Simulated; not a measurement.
System: SrTl.

The calculation's input:

```
crystal:
  lattice:
    - [3.3597228301, 0.0504635295, 0.1998039551]
    - [0.0504635295, 3.9575640911, -0.0722305984]
    - [0.1998039551, -0.0722305984, 4.5451133121]
  atoms:
    - { symbol: Sr, position: [0.0004033447, 0.0022601033, 0.0013961827] }
    - { symbol: Tl, position: [0.4995966553, 0.4977398967, 0.4986038173] }
basis:
  ecutwfc: 420
kpoints:
  mp_grid: { grid: [8, 8, 8] }
hamiltonian:
  xc: lda
scf:
  occupations: { method: gaussian, width: 0.15 }
output:
  forces: true
  stress: true
  eigenvalues: true
  write_density: true
  write_potential: true
  elf: true
  volumetric_format: npy
```

Launched as:

```sh
dft run input.yaml --threads 4 --pin off --max-ram 5120MiB --backend cpu --events-out ev --progress --plain --runs-dir out
```

Below, planes, directions and counts refer to the conventional cell (a = 3.37 Å, b = 3.96 Å, c = 4.55 Å, α = 91.92°, β = 95.91°, γ = 91.53°).

Space group P1; computed without spin polarisation.

Level of theory: DFT LDA, scalar-relativistic, plane waves, PAW.

What will maps of the valence pseudo-density and electron localisation function show?

Sr–Tl (3.25 Å): ρ is about 0.14 e/Å³ halfway; the ELF is about 0.20 at the midpoint (no shared electron pair shows on this line).
Sr–Tl (3.58 Å): ρ at the midpoint is about 0.09 e/Å³; the ELF is about 0.20 at the midpoint and 0.10 at its lowest between the atoms (no shared electron pair shows on this line).

Does the calculation make it a metal, or give it a gap?

It has no gap at the Fermi level at this level of theory.

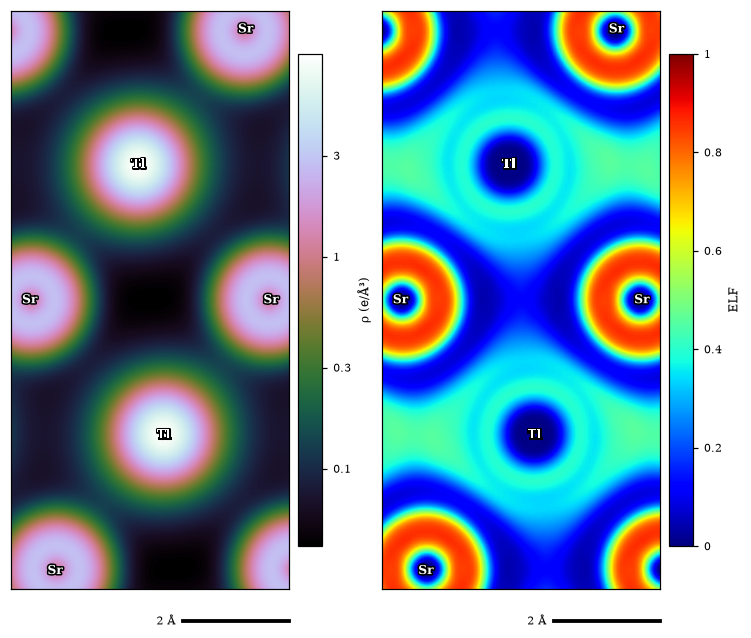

Computed valence pseudo-density and electron localisation function on the (11̄0) plane of the conventional cell, in this order. 

In a PAW calculation such maps are meaningful between the atoms, not at the nuclei.

Time and hardware: the LDA single point behind this (2 atoms in its input) needed 12 s of wall time on 4 threads of AMD EPYC 7R43 (Zen 3), with a peak memory of 0.55 GiB. The host was shared, and the program was a development build.
